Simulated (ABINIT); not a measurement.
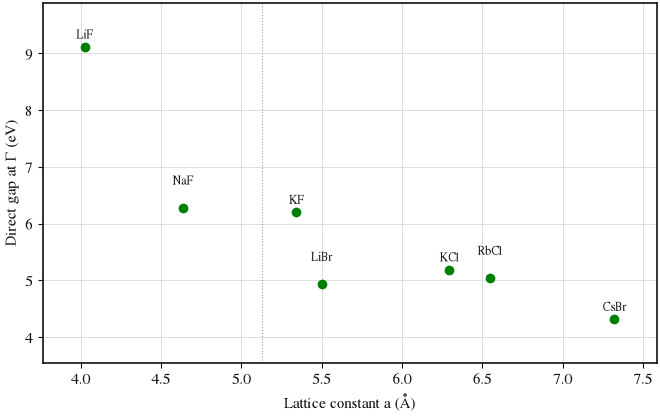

Direct gap at Γ, for eight rocksalt crystals against the lattice constant, each in its database cell. All by ABINIT with PBE, without spin-orbit coupling, no moments; potentials: PseudoDojo NC SR PBE v0.4.1 standard (LiF and KCl); JTH PAW PBE v2.0 (NaF, LiCl, LiBr, RbCl and CsBr); SG15 NC PBE v1.2 (KF).

```csv
compound,a (Å),k mesh,Γ (eV)
LiF,4.028,8×8×8,9.11
NaF,4.640,10×10×10,6.27
KF,5.344,7×7×7,6.20
LiBr,5.501,8×8×8,4.93
KCl,6.293,5×5×5,5.19
RbCl,6.548,5×5×5,5.04
CsBr,7.322,6×6×6,4.32
```

LiCl (a = 5.130 Å, dotted line) is left out. Estimate its value at Γ.

Answer. A straight line through the other values at Γ gives 6.52 eV. The run gives 6.32 eV at Γ, so the line is within 0.20 eV, though it misses the compounds that it was fitted to by up to 1.26 eV.

Does the value at Γ follow the lattice constant?

Answer. Loosely: it tends to fall by about 1.2 eV per Å (correlation −0.86). More than one element changes from compound to compound, so size isn't the only cause. The lowest value is 4.32 eV (CsBr) and the highest 9.11 eV (LiF).

LDA, GGA and most meta-GGA functionals understate gaps. Spin-orbit coupling is left out, which matters for Cs and Br. The usual form of CsBr is CsCl-type. The cells aren't all at rest for this functional, so they lie at different pressures.

Time and hardware: 8 timed runs behind this (PBE single point; inputs of 2 atoms) needed 5.5 to 44 s of wall time each (median 14 s), on one thread of various AMD EPYC, Arm Neoverse and Intel Xeon processors. Launch command: `abinit run.abi > log 2>&1`. The hosts were shared with other jobs, which can slow a run.
